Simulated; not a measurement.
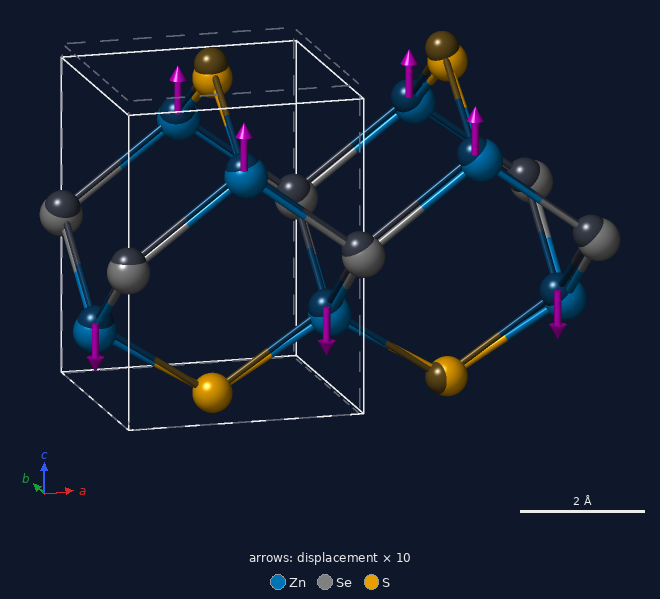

A crystal of Zn₂SeS (set up in P-4m2) in its unrelaxed database cell, drawn pale, and a changed version of it, drawn solid. The purple arrows show how the atoms are displaced (without the part that the change of the cell carries along), magnified 10 times. Besides, the cell is strained by −4.3 % along c and +1.7 % across it (volume −1.1 %). Style: ball-and-stick. Shown: the cell of the calculation, repeated 2 × 1 × 1 with one cell outlined, slightly off an axis.

Computed with an electronic-structure code, DFT PBE, scalar-relativistic, plane waves, PAW. Settings: plane-wave cutoff 420 eV; k-point mesh 8 × 8 × 6; occupations gaussian; smearing width 0.02 eV; no spin polarisation.

Describe the displacements and the computed response.

Answer. The Zn atoms are displaced by 0.08 Å relative to the cell. No relaxation follows. Energy change: +23.3 meV per atom. Pressure: 2.2 GPa before, 3.0 GPa after. The principal stresses (compression positive) are 3.9 GPa along c and 2.5 GPa across it. The largest forces, 0.72 eV/Å, act on 2 Zn atoms of the calculation's cell. The forces point straight back along the displacements (cosine −1.00). The gap on the k-mesh: 1.61 eV before, 1.47 eV after. Near-neighbour distances before and after: S–Zn 2.352 → 2.306 Å, Se–Zn 2.435 → 2.472 Å. The space group stays P-4m2 (No. 115).

Cost: of two timed runs behind this (PBE single point; inputs of 4 atoms), the shorter took 5.9 s of wall time and the longer 20 s, on one thread of Arm Neoverse V1 (where recorded). Launch command of the longer: `dft run input.yaml --threads 1 --pin off --max-ram 2560MiB --backend cpu --events-out ev --progress --plain --runs-dir out`. Some hosts were shared with other jobs. The program was a development build.
